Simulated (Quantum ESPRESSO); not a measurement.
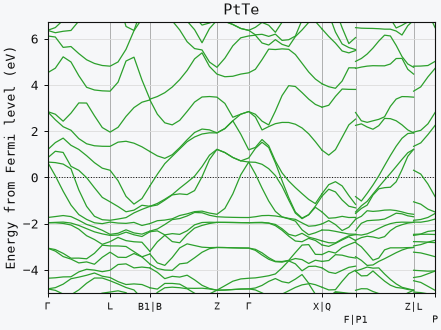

Band structure. Energies are counted from the Fermi level.

**What lattice type does the k path imply?**

A rhombohedral lattice: the path Γ–L–B1|B–Z–Γ–X|Q–F|P1–Z|L–P runs through the special points of its Brillouin zone.

System: PtTe, space group R-3m, 4 atoms in the primitive cell; a = 3.963 Å, c = 19.983 Å (hexagonal axes).

Quantum ESPRESSO; LDA, GBRV 1.5 LDA, no spin polarisation, no spin-orbit coupling, 8×8×8 k mesh, 612 eV cutoff, Fermi-Dirac smearing of 0.05 eV.

**Does this material conduct, going by its bands?**

A metal: 4 bands cross the Fermi level along this path.

Spin-orbit coupling is left out, which matters for Pt and Te. Bands are joined in order of energy, so crossings between the computed points show as kinks or gaps. In reduced coordinates of the cell that was run, L is (0.5, 0, 0), B1 is (0.5, 0.186, −0.186), B is (0.814, 0.5, 0.186), Z is (0.5, 0.5, 0.5), X is (0.343, 0, −0.343), Q is (0.657, 0.343, 0), F is (0.5, 0.5, 0), P1 is (0.657, 0.657, 0.186) and P is (0.814, 0.343, 0.343).

Run time: a run of the LDA band structure behind this (4 atoms in its input) needed 4.3 min of wall time on 2 MPI ranks of Arm Neoverse V2. The host was shared with other jobs, which can slow a run. The version of Quantum ESPRESSO was 7.5.
